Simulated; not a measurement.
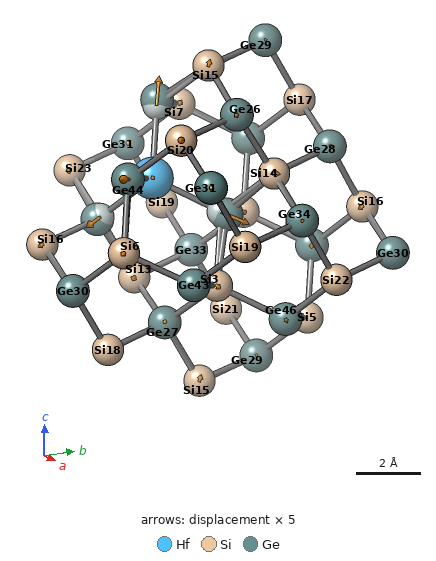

This is a relaxation of a defect cell of composition HfSi$_{23}$Ge$_{24}$. The starting structure is drawn faded, the final one solid; orange arrows show the displacements, magnified 5 times.

The picture is a ball-and-stick view of the atoms within 5.8 Å of the atom that moves most (axes of the cell of the calculation (origin shifted)), seen slightly off an axis.

Case: Hf on a Si site (b), charge +0, atoms relaxed at the host's cell.

The calculation used DFT PBE, scalar-relativistic, plane waves, PAW. (plane-wave cutoff 420 eV; k-point mesh 2 × 2 × 2; occupations gaussian; smearing width 0.02 eV; mesh shifted by (0.5, 0.5, 0.5); no spin polarisation; atoms relaxed in a fixed cell; force threshold 0.025 eV/Å; at most 45 steps)

> Which element moves most?

Germanium: up to 0.20 Å, against 0.06 Å for silicon.

> Describe the change and its energy.

The largest moves, 0.20 Å, are those of Ge atoms. By element the largest moves are Ge 0.20 Å, Si 0.06 Å, Hf 0.03 Å. The cell doesn't change. Among the contacts that change: Ge–Hf 2.419 → 2.611 Å, Ge–Hf 2.437 → 2.603 Å, Ge–Si 2.437 → 2.403 Å, Ge–Si 2.419 → 2.394 Å. Among the angles between lasting bonds that change: Si–Ge–Si 109.8° → 113.8°, Hf–Ge–Si 109.2° → 105.3°, Hf–Ge–Si 109.8° → 105.9°. The energy falls by 0.920 eV per cell of the calculation in 3 geometry steps. Largest force component: 2.5 eV/Å at the start, 0.011 eV/Å at the end. Cost: 2.1 min on 4 threads of Arm Neoverse V2 (shared host), peak memory 2.9 GiB.
